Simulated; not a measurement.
System: rutile-type SiO2, space group P4_2/mnm (No. 136), 6 atoms in the cell.

```
Si O
1.0
     4.23317    0.00000    0.00000
     0.00000    4.23317    0.00000
     0.00000    0.00000    2.69349
Si O
2 4
Direct
  0.00000 0.00000 0.00000
  0.50000 0.50000 0.50000
  0.80684 0.19316 0.50000
  0.30684 0.30684 0.00000
  0.19316 0.80684 0.50000
  0.69316 0.69316 0.00000
```

RPBE, built-in PAW, no spin polarisation, no spin-orbit coupling, 6×6×10 k mesh in the self-consistent step, 420 eV cutoff, Fermi-Dirac smearing of 0.05 eV.

Predict the main features of the density of states.

There is a gap; over the k points computed it is 5.11 eV. By projected weight, the top eV of the valence band is O p almost alone.

The density of states comes from the program's own step for it, whose mesh and broadening can differ from those of the self-consistent step. The PAW data sets were made with another functional. LDA, GGA and most meta-GGA functionals understate gaps. The cell is at 5 GPa in this functional. The usual form of SiO2 is α-quartz.

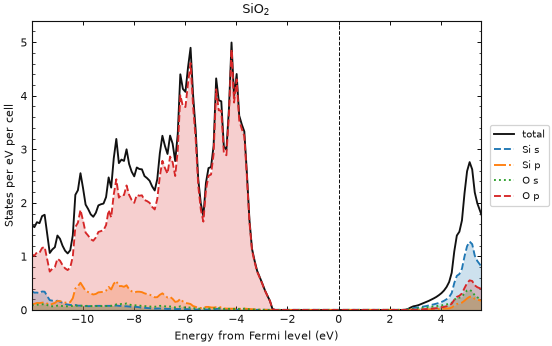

Density of states. Energies are counted from the Fermi level. The partial curves are projected on Löwdin-orthogonalised atomic shells.

Cost: the run behind this (6 atoms in its input) took 8.8 s (wall time) on 2 threads of Intel Xeon Platinum 8488C (Sapphire Rapids), with a peak memory of 0.41 GiB. Command: `dft run input.yaml --threads 2 --pin off --max-ram 5632MiB --backend cpu --events-out ev --progress --plain --runs-dir out`. The host was shared with other jobs. The program was a development build.
